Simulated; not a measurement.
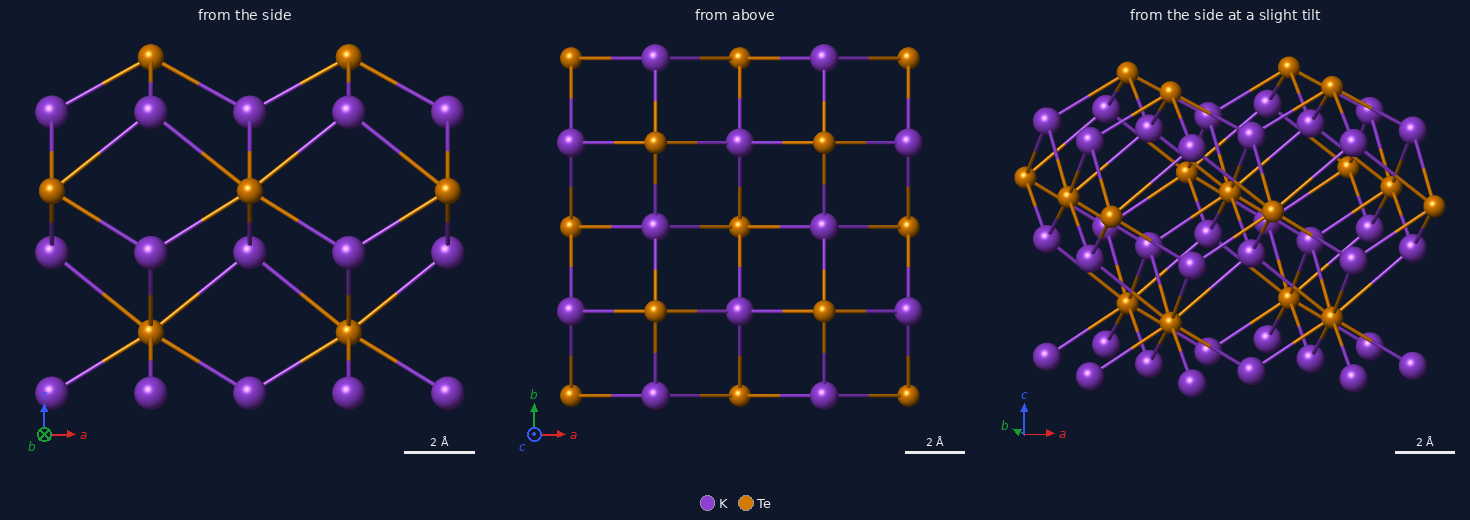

A ball-and-stick picture of a periodic slab, seen from the side, from above and from the side at a slight tilt. The surface normal points up in side views; the vacuum is left out. 2×2 cells are drawn in the plane, with atoms at the edges repeated.

The cell holds 6 K, 3 Te. The slab was cut from bulk K2Te (Fm-3m).

Q: Name the terminations.

A: The top face ends in Te, the bottom face in K. The faces differ, so the slab can carry a dipole.

Q: What is the thickness of the slab?

A: About 10 Å from the lowest to the highest atom.

Q: Go down through the slab and list the planes.

A: Six planes: Te / K / Te / K / Te / K.

Q: Along which plane was the crystal cut?

A: (1 0 0).

Computational set-up: DFT PBEsol, scalar-relativistic, plane waves, PAW, wavefunction cutoff 420 eV, Brillouin-zone sampling on a 5×5×1 mesh, Gaussian smearing of 0.05 eV, no spin polarisation.

Q: How large is the work function at the top and at the bottom?

A: 5.96 eV at the top and 2.55 eV at the bottom.

The model was built from a structure based on an entry of the Crystallography Open Database, from which, or from its relaxed cell, a slab was cut. The atoms were relaxed in a fixed cell with DFT PBEsol, scalar-relativistic, plane waves, PAW.

Time and hardware: the PBEsol relaxation behind this (9 atoms in its input) needed 98 s of wall time on one thread of Intel Xeon 6975P-C (Granite Rapids), with a peak memory of 0.95 GiB. The command was `dft run input.yaml --threads 1 --pin off --max-ram 3072MiB --backend cpu --events-out ev --progress --plain --runs-dir out`. The host was shared with other jobs. The program was a development build.
